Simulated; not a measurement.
## Al₁₆P₁₆H (charge −1): nudged elastic band (part 3 of 3)

Continued. System: Al₁₆P₁₆H (defect cell, 33 atoms in the cell, total charge −1). Method: DFT PBEsol, scalar-relativistic, plane waves, PAW, no spin polarisation; cutoff 420 eV, 2×2×2 k-mesh, Gaussian smearing of 0.02 eV. The structure derives from a Materials Project entry. It belongs to a series of runs on one base structure; here: climbing-image band for the jump of H by 3.18 A.

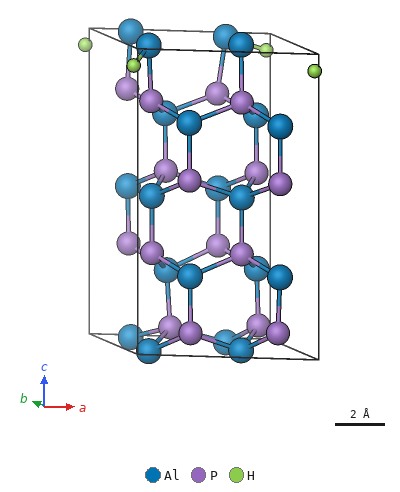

**Figure 1.** The structure as given in the input (ball-and-stick view of the cell of the calculation, seen slightly off an axis).

Output, continued
```
--- NEB band (7 images, 19 band iterations, 504 SCF iterations) ---
  forward barrier  = 1.209241 eV
  backward barrier = 1.209240 eV
  lagrangian_above_aufbau_ev (what the smearing adds, to first order; not taken off the barriers): saddle image -0.000000 eV, end points +0.000000 and +0.000000 eV
  climbing image's point = of an order that was not read
  energies are F+E_penalty+E_count in eV, relative to image 0
  image     s (Å)  Δ vs image 0  max|band force component| (eV/Å)
      0    0.0000      0.000000                                 —
      1    0.6869      0.106998                          2.877e-2
      2    1.3736      0.724888                          1.767e-2
  *   3    2.0600      1.209241                          3.222e-3
      4    2.7254      0.850113                          4.327e-3
      5    3.3908      0.242983                          5.666e-3
      6    4.0563      0.000001                                 —
  climbing-image geometry (image 3):
  cell:  # Å, volume = 654.9962 Å³
    - [3.8616872922, -6.6886385929, 0.0]
    - [-7.7233745843, -1.0e-10, 0.0]
    - [0.0, 0.0, -12.6792606196]
  atoms:
    - { symbol: Al, position: [0.16996840399215526, 0.3364084562229355, 0.4983665407777354] }
    - { symbol: Al, position: [0.16269272669070675, 0.3357247254118785, 1.0052663899180172] }
    - { symbol: Al, position: [0.6671157628206253, 0.33259910585658126, 0.49935842189054597] }
    - { symbol: Al, position: [0.6443129490646923, 0.32100366482859227, 0.9947527538398363] }
    - { symbol: Al, position: [0.16993494678351945, 0.831684144560156, 0.4983549310575507] }
    - { symbol: Al, position: [0.1623595825050768, 0.8251647043140071, 1.0053396820851055] }
    - { symbol: Al, position: [0.6710654005054144, 0.8345793164159903, 0.4969451135450369] }
    - { symbol: Al, position: [0.7178883718448629, 0.8579059153960116, 1.0127196515730887] }
    - { symbol: Al, position: [0.33143515116925876, 0.16477252794741662, 0.24725296242725697] }
    - { symbol: Al, position: [0.33145201976175215, 0.1647746639319981, 0.7500144998022822] }
    - { symbol: Al, position: [0.8347669239069061, 0.16879236266830505, 0.24588745664151904] }
    - { symbol: Al, position: [0.8372999811526907, 0.16610033231309934, 0.7505876383910166] }
    - { symbol: Al, position: [0.3374634528590617, 0.6678025078006423, 0.24300914034830645] }
    - { symbol: Al, position: [0.3442050329940644, 0.6712107452629612, 0.7555859124361208] }
    - { symbol: Al, position: [0.8347339761855537, 0.6640553437023307, 0.24586647839628292] }
    - { symbol: Al, position: [0.8372839421092659, 0.6692736342853112, 0.7505973762394408] }
    - { symbol: P, position: [0.1683185472317276, 0.3356718096326922, 0.31058576686570977] }
    - { symbol: P, position: [0.1697095154085596, 0.3351870468802947, 0.8146786199663972] }
    - { symbol: P, position: [0.665037286718872, 0.3315617899228839, 0.3122924703453757] }
    - { symbol: P, position: [0.6662990617097875, 0.3321719314659773, 0.807865047273762] }
    - { symbol: P, position: [0.1682804183897466, 0.8307529254294618, 0.3105720762375219] }
    - { symbol: P, position: [0.16965148237233885, 0.8326650950061628, 0.8147275769065824] }
    - { symbol: P, position: [0.6705045670434331, 0.8343012010040824, 0.308982467182975] }
    - { symbol: P, position: [0.6789482731583145, 0.8385206429726338, 0.8197038056591824] }
    - { symbol: P, position: [0.32188417852531104, 0.16002661706584656, 0.06088509023597198] }
    - { symbol: P, position: [0.3324840526317603, 0.16530220690922476, 0.5615837413320851] }
    - { symbol: P, position: [0.8258439217154437, 0.18594481202922838, 0.06059940047715561] }
    - { symbol: P, position: [0.8364381291130234, 0.16739237719732014, 0.5618063992713819] }
    - { symbol: P, position: [0.3570311458962513, 0.6777195623865446, 0.05754865387820478] }
    - { symbol: P, position: [0.33991733339754215, 0.6690434683952746, 0.5649090976342747] }
    - { symbol: P, position: [0.8255513475057717, 0.6375894363925163, 0.0605944868206634] }
    - { symbol: P, position: [0.8364140505228234, 0.6671205212215146, 0.5618140010243358] }
    - { symbol: H, position: [-0.02384770453631584, -0.013143594379876859, 1.0679349696192768] }
```

The last band as extended XYZ (Å, eV, eV/Å)
```
33
Lattice="3.8617 -6.6886 0.0000 -7.7234 -0.0000 0.0000 0.0000 0.0000 -12.6793" Properties=species:S:1:pos:R:3:forces:R:3 image=0 energy=-20259.33581
Al   -1.9249   -1.1221   -6.3278   -0.0002   0.0006   0.0023
Al   -1.6473   -0.9166  -12.6017   -0.0123   0.0015  -0.0069
Al   -0.0146   -4.4505   -6.3697    0.0018  -0.0012  -0.0003
Al   -0.0496   -4.4304  -12.7078   -0.0016   0.0008  -0.0008
Al   -5.7692   -1.1281   -6.3062   -0.0021   0.0009  -0.0004
Al   -5.6222   -1.2130  -12.7361    0.0086  -0.0049  -0.0073
Al   -3.8522   -4.4605   -6.3277   -0.0010   0.0001   0.0015
Al   -3.8912   -4.8042  -12.6014   -0.0079   0.0105  -0.0073
Al    0.0260   -2.2325   -3.1744   -0.0008  -0.0007  -0.0006
Al   -0.0079   -2.2071   -9.5339    0.0000  -0.0002   0.0026
Al    1.9141   -5.5642   -3.2406   -0.0008   0.0005  -0.0014
Al    1.9283   -5.5724   -9.4960    0.0015  -0.0004   0.0034
Al   -3.8082   -2.2604   -3.0038    0.0016  -0.0005   0.0006
Al   -3.8936   -2.2109   -9.5038   -0.0063   0.0032   0.0040
Al   -1.9152   -5.5946   -3.1746   -0.0001   0.0003  -0.0002
Al   -1.9544   -5.5780   -9.5337    0.0009   0.0000   0.0020
P    -1.9242   -1.1326   -3.9566   -0.0008  -0.0005  -0.0011
P    -1.9624   -1.1085  -10.2555    0.0044   0.0052  -0.0037
P    -0.0184   -4.4482   -4.0176    0.0009  -0.0004   0.0022
P    -0.0118   -4.4523  -10.3099   -0.0019   0.0010   0.0002
P    -5.7315   -1.1499   -3.9321    0.0009  -0.0002   0.0000
P    -5.8024   -1.1089  -10.3423    0.0022  -0.0012   0.0062
P    -3.8429   -4.4558   -3.9565    0.0005   0.0007  -0.0011
P    -3.8830   -4.4345  -10.2552   -0.0022  -0.0067  -0.0042
P     0.0960   -2.2329   -0.8222    0.0007   0.0021   0.0017
P     0.0165   -2.2159   -7.1443   -0.0003  -0.0005  -0.0008
P     1.8101   -5.5040   -0.9130    0.0109  -0.0063   0.0089
P     1.9280   -5.5721   -7.1135   -0.0016   0.0011   0.0004
P    -3.6316   -2.3623   -0.6492   -0.0008  -0.0002   0.0023
P    -3.8533   -2.2343   -7.1248    0.0026  -0.0015  -0.0044
P    -1.8797   -5.6553   -0.8224   -0.0016  -0.0014   0.0022
P    -1.9343   -5.5948   -7.1442    0.0003   0.0007  -0.0002
H    -0.1953    0.1129  -11.9658    0.0046  -0.0025   0.0001
33
Lattice="3.8617 -6.6886 0.0000 -7.7234 -0.0000 0.0000 0.0000 0.0000 -12.6793" Properties=species:S:1:pos:R:3:forces:R:3 image=1 energy=-20259.22882
Al   -1.9351   -1.1327   -6.3188   -0.0002   0.0013  -0.0151
Al   -1.9257   -1.0878  -12.7163    0.0183  -0.0077   0.0065
Al    0.0148   -4.4544   -6.3761    0.0019   0.0020  -0.0283
Al    0.0262   -4.3874  -12.6875    0.0015  -0.0319  -0.0338
Al   -5.7650   -1.1316   -6.3192   -0.0016   0.0022  -0.0186
Al   -5.8361   -1.0409  -12.7015   -0.0512   0.0208   0.0265
Al   -3.8494   -4.4676   -6.3210    0.0002   0.0092  -0.0254
Al   -3.8391   -4.8479  -12.6384    0.0064  -0.0250   0.0546
Al    0.0108   -2.2350   -3.1815   -0.0008  -0.0009  -0.0275
Al    0.0131   -2.2050   -9.5286    0.0003   0.0045  -0.0273
Al    1.9181   -5.5750   -3.1988    0.0083  -0.0034  -0.0426
Al    1.9575   -5.5839   -9.5170    0.0037   0.0073  -0.0170
Al   -3.8526   -2.2560   -3.0187   -0.0048  -0.0030   0.0071
Al   -3.8474   -2.2337   -9.5422    0.0007   0.0320   0.0133
Al   -1.8905   -5.5716   -3.2066   -0.0011   0.0018  -0.0483
Al   -1.9300   -5.5831   -9.5133   -0.0010   0.0098  -0.0145
P    -1.9471   -1.1369   -3.9450   -0.0017  -0.0053  -0.0149
P    -1.9220   -1.1114  -10.3235    0.0014   0.0077  -0.0085
P     0.0158   -4.4445   -4.0295    0.0022  -0.0010  -0.0312
P     0.0144   -4.4514  -10.2925    0.0002   0.0023  -0.0367
P    -5.7553   -1.1355   -3.9461   -0.0002  -0.0049  -0.0177
P    -5.7741   -1.1101  -10.3149    0.0095   0.0038  -0.0005
P    -3.8501   -4.4601   -3.9490   -0.0003   0.0101  -0.0274
P    -3.8470   -4.4642  -10.2901    0.0027   0.0387   0.0371
P     0.0016   -2.2075   -0.8331   -0.0141  -0.0185  -0.0328
P     0.0117   -2.2153   -7.1405   -0.0009   0.0037  -0.0203
P     1.8350   -5.5628   -0.8640    0.0522  -0.0430  -0.0279
P     1.9458   -5.5914   -7.1308    0.0026  -0.0002  -0.0179
P    -3.8795   -2.3651   -0.6631   -0.0227  -0.0172   0.0089
P    -3.8500   -2.2480   -7.1493    0.0015   0.0115  -0.0036
P    -1.7878   -5.5371   -0.8773   -0.0304  -0.0215  -0.0492
P    -1.9187   -5.5889   -7.1277   -0.0009   0.0012  -0.0144
H     0.0550    0.0816  -12.2310    0.0180   0.0134   0.4473
33
Lattice="3.8617 -6.6886 0.0000 -7.7234 -0.0000 0.0000 0.0000 0.0000 -12.6793" Properties=species:S:1:pos:R:3:forces:R:3 image=2 energy=-20258.61093
Al   -1.9400   -1.1362   -6.3146   -0.0031   0.0003  -0.0190
Al   -1.9259   -1.0674  -12.7353    0.0769   0.0440  -0.0042
Al    0.0102   -4.4592   -6.3507    0.0011   0.0001  -0.0556
Al    0.0143   -4.3386  -12.6475    0.0082  -0.0508  -0.0765
Al   -5.7643   -1.1358   -6.3144    0.0025  -0.0002  -0.0200
Al   -5.7932   -1.0542  -12.7346   -0.0685   0.0439  -0.0063
Al   -3.8519   -4.4806   -6.3020   -0.0007   0.0102  -0.0268
Al   -3.8493   -4.8148  -12.7489    0.0065  -0.0297   0.1160
Al    0.0097   -2.2346   -3.1561   -0.0011  -0.0324  -0.0620
Al    0.0100   -2.2099   -9.5114   -0.0020   0.0091  -0.0295
Al    1.9067   -5.5735   -3.1561   -0.0254   0.0149  -0.0858
Al    1.9530   -5.5979   -9.5127    0.0042   0.0021  -0.0194
Al   -3.8522   -2.2565   -3.0466   -0.0004  -0.0036   0.0311
Al   -3.8522   -2.2807   -9.5732    0.0007   0.0274  -0.0134
Al   -1.8865   -5.5729   -3.1572    0.0271   0.0178  -0.0909
Al   -1.9331   -5.5980   -9.5124   -0.0025   0.0059  -0.0186
P    -1.9428   -1.1295   -3.9365   -0.0029  -0.0097  -0.0234
P    -1.9254   -1.1254  -10.3289    0.0083   0.0111  -0.0265
P     0.0104   -4.4448   -4.0022    0.0003   0.0053  -0.0981
P     0.0103   -4.4536  -10.2618   -0.0009   0.0038  -0.0595
P    -5.7614   -1.1292   -3.9366    0.0023  -0.0088  -0.0222
P    -5.7789   -1.1246  -10.3292   -0.0098   0.0131  -0.0254
P    -3.8519   -4.4771   -3.9251    0.0003   0.0103  -0.0399
P    -3.8516   -4.5213  -10.3558    0.0011   0.0343   0.0351
P     0.0079   -2.1904   -0.8086   -0.0085  -0.0588  -0.0834
P     0.0096   -2.2198   -7.1241    0.0008   0.0057  -0.0307
P     1.7748   -5.5263   -0.8273    0.0294  -0.0095  -0.1266
P     1.9415   -5.5937   -7.1231    0.0026  -0.0023  -0.0274
P    -3.8581   -2.3673   -0.6943   -0.0192   0.0326   0.0310
P    -3.8523   -2.2659   -7.1606   -0.0009   0.0132  -0.0228
P    -1.7476   -5.5178   -0.8302   -0.0307  -0.0049  -0.1272
P    -1.9215   -5.5932   -7.1229   -0.0022  -0.0030  -0.0259
H     0.0189    0.1019  -12.8799    0.0062  -0.0914   1.0541
33
Lattice="3.8617 -6.6886 0.0000 -7.7234 -0.0000 0.0000 0.0000 0.0000 -12.6793" Properties=species:S:1:pos:R:3:forces:R:3 image=4 energy=-20258.48570
Al   -1.9411   -1.1360   -6.3258    0.0038   0.0018   0.0118
Al   -1.9638   -1.1098  -12.7277    0.0062  -0.0265   0.0437
Al    0.0050   -4.4670   -6.2974   -0.0002  -0.0038   0.0650
Al    0.0058   -4.3403  -12.5851   -0.0011  -0.0397   0.0584
Al   -5.7727   -1.1359   -6.3256   -0.0037   0.0019   0.0119
Al   -5.7509   -1.1087  -12.7284   -0.0036  -0.0283   0.0451
Al   -3.8568   -4.4853   -6.3154    0.0002   0.0075   0.0015
Al   -3.8564   -4.7004  -12.8302   -0.0001   0.1327   0.0306
Al    0.0048   -2.2051   -3.1383    0.0003   0.0151   0.0146
Al    0.0049   -2.2226   -9.5025   -0.0002  -0.0040   0.0303
Al    1.9782   -5.6117   -3.0969    0.0766  -0.0341   0.0458
Al    1.9484   -5.5994   -9.5127    0.0012   0.0021   0.0263
Al   -3.8569   -2.2508   -3.1324   -0.0002   0.0113  -0.0443
Al   -3.8571   -2.2970   -9.5613   -0.0001   0.0097   0.0456
Al   -1.9676   -5.6112   -3.0972   -0.0798  -0.0362   0.0483
Al   -1.9384   -5.5993   -9.5126   -0.0013   0.0020   0.0262
P    -1.9403   -1.1308   -3.9518    0.0074  -0.0036   0.0032
P    -1.9377   -1.1394  -10.3247   -0.0018  -0.0033   0.0291
P     0.0051   -4.4746   -3.9223    0.0023  -0.0339   0.0732
P     0.0050   -4.4605  -10.2260    0.0001  -0.0036   0.0442
P    -5.7735   -1.1305   -3.9517   -0.0069  -0.0037   0.0028
P    -5.7762   -1.1392  -10.3251    0.0022  -0.0035   0.0290
P    -3.8567   -4.4685   -3.9433    0.0003   0.0218  -0.0116
P    -3.8567   -4.5249  -10.3854   -0.0002   0.0231   0.0339
P     0.0046   -2.1628   -0.7740    0.0000  -0.0119   0.0195
P     0.0048   -2.2320   -7.1197    0.0001  -0.0096   0.0226
P     1.7942   -5.5522   -0.7501    0.0575  -0.0351   0.0480
P     1.9324   -5.5933   -7.1263   -0.0034   0.0041   0.0187
P    -3.8574   -2.3586   -0.7656    0.0001   0.0417  -0.0290
P    -3.8570   -2.2680   -7.1651    0.0001   0.0093   0.0183
P    -1.7832   -5.5513   -0.7501   -0.0589  -0.0352   0.0466
P    -1.9225   -5.5932   -7.1263    0.0034   0.0040   0.0186
H     0.0060    0.1777  -14.1808   -0.0007   0.0281  -0.8282
33
Lattice="3.8617 -6.6886 0.0000 -7.7234 -0.0000 0.0000 0.0000 0.0000 -12.6793" Properties=species:S:1:pos:R:3:forces:R:3 image=5 energy=-20259.09283
Al   -1.9403   -1.1364   -6.3418    0.0032   0.0010   0.0014
Al   -1.9546   -1.1115  -12.7097    0.0148   0.0026   0.0404
Al    0.0068   -4.4764   -6.2412    0.0051  -0.0096   0.0905
Al   -0.0239   -4.3780  -12.6026   -0.0353  -0.0468  -0.0015
Al   -5.7816   -1.1345   -6.3323   -0.0075   0.0031   0.0107
Al   -5.7748   -1.1177  -12.7160   -0.0247  -0.0122   0.0374
Al   -3.8588   -4.4748   -6.3486    0.0006   0.0160  -0.0215
Al   -3.8717   -4.5818  -12.7498   -0.0186   0.1537   0.1225
Al   -0.0019   -2.2427   -3.1675   -0.0078  -0.0511  -0.0208
Al    0.0011   -2.2305   -9.4911   -0.0021  -0.0058   0.0352
Al    2.1711   -5.7098   -3.0360    0.2505  -0.1256   0.0994
Al    1.9367   -5.5984   -9.5083   -0.0101   0.0017   0.0251
Al   -3.8655   -2.2335   -3.1780   -0.0064   0.0235  -0.0376
Al   -3.8620   -2.2751   -9.5470   -0.0029   0.0294   0.0380
Al   -1.9986   -5.6134   -3.1241   -0.0361   0.0013  -0.0157
Al   -1.9351   -5.5987   -9.5016    0.0058   0.0018   0.0350
P    -1.9391   -1.1635   -3.9840    0.0037  -0.0390  -0.0218
P    -1.9355   -1.1395  -10.3184    0.0067   0.0019   0.0283
P     0.0643   -4.5409   -3.8720    0.0787  -0.0804   0.0845
P    -0.0033   -4.4615  -10.2404   -0.0087   0.0006   0.0025
P    -5.7922   -1.1339   -3.9669   -0.0218  -0.0013   0.0031
P    -5.7872   -1.1367  -10.3232   -0.0112   0.0053   0.0225
P    -3.8369   -4.4225   -4.0007    0.0281   0.0607  -0.0533
P    -3.8589   -4.5053  -10.3465    0.0008   0.0261   0.0678
P    -0.0072   -2.1909   -0.7898   -0.0120  -0.0319   0.0003
P     0.0031   -2.2494   -7.1158    0.0014  -0.0206   0.0247
P     1.8245   -5.5529   -0.7198    0.0372   0.0031   0.0594
P     1.9242   -5.5897   -7.1315   -0.0082   0.0067   0.0136
P    -3.8631   -2.3050   -0.7937   -0.0039   0.0693  -0.0167
P    -3.8628   -2.2542   -7.1758   -0.0044   0.0201   0.0059
P    -1.8643   -5.5661   -0.7630   -0.1012  -0.0186   0.0029
P    -1.9165   -5.5894   -7.1251    0.0112   0.0061   0.0223
H    -0.1001    0.1848  -14.7436   -0.1250   0.0090  -0.6846
33
Lattice="3.8617 -6.6886 0.0000 -7.7234 -0.0000 0.0000 0.0000 0.0000 -12.6793" Properties=species:S:1:pos:R:3:forces:R:3 image=6 energy=-20259.33581
Al   -1.9204   -1.1388   -6.3442   -0.0010   0.0003  -0.0006
Al   -1.9154   -1.0967  -12.7037   -0.0002  -0.0001   0.0026
Al    0.0000   -4.5208   -6.1736    0.0004  -0.0016   0.0006
Al    0.0002   -4.4221  -12.6736   -0.0004   0.0071   0.0040
Al   -5.8026   -1.1387   -6.3444    0.0002   0.0003  -0.0002
Al   -5.8079   -1.0964  -12.7036    0.0005  -0.0008   0.0020
Al   -3.8617   -4.4398   -6.4105    0.0001   0.0009  -0.0014
Al   -3.8617   -4.4562  -12.6658    0.0004  -0.0015   0.0034
Al    0.0001   -2.4262   -3.2267    0.0000  -0.0099  -0.0073
Al    0.0001   -2.2564   -9.4760   -0.0003   0.0022  -0.0004
Al    2.2442   -5.7204   -3.0923   -0.0048   0.0114  -0.0069
Al    1.9274   -5.5827   -9.4977    0.0005   0.0004   0.0023
Al   -3.8616   -2.1722   -3.1983   -0.0001   0.0018  -0.0008
Al   -3.8615   -2.2126   -9.5395   -0.0001  -0.0021  -0.0003
Al   -2.2445   -5.7209   -3.0920    0.0052   0.0121  -0.0073
Al   -1.9273   -5.5828   -9.4975   -0.0004   0.0009   0.0015
P    -1.8857   -1.1996   -3.9920    0.0022   0.0004   0.0017
P    -1.9108   -1.1223  -10.3141   -0.0006   0.0000  -0.0008
P     0.0000   -4.7247   -3.8190   -0.0006   0.0006   0.0023
P     0.0000   -4.4688  -10.2946    0.0000  -0.0030  -0.0044
P    -5.8374   -1.1998   -3.9922   -0.0020   0.0007   0.0022
P    -5.8124   -1.1223  -10.3140    0.0007   0.0001  -0.0002
P    -3.8615   -4.3196   -4.0828    0.0000  -0.0126   0.0089
P    -3.8616   -4.4558  -10.2833    0.0002   0.0019   0.0004
P     0.0002   -2.2181   -0.8328    0.0000  -0.0025   0.0062
P     0.0001   -2.2999   -7.1019    0.0003  -0.0008   0.0000
P     1.9205   -5.5434   -0.7460    0.0067  -0.0012  -0.0037
P     1.9187   -5.5886   -7.1264   -0.0009   0.0004  -0.0011
P    -3.8617   -2.2159   -0.8004    0.0000   0.0021   0.0002
P    -3.8615   -2.2082   -7.1874    0.0001  -0.0010   0.0022
P    -1.9202   -5.5431   -0.7458   -0.0069  -0.0014  -0.0042
P    -1.9186   -5.5885   -7.1264    0.0008  -0.0001  -0.0011
H     0.0001    0.2256  -15.1356    0.0001  -0.0052   0.0001
```

Summary

| quantity | value |
| --- | --- |
| outcome | converged |
| highest image above the start | 1.209 eV |
| highest image above the end | 1.209 eV |
| electrons treated | 130 |
| hardware | 4 threads of Arm Neoverse V1, 24 GiB of memory available, shared host |
| wall time | 17 min (CPU time 43 min) |
| peak memory | 3.5 GiB |

Remarks

The order of the saddle point was not checked.
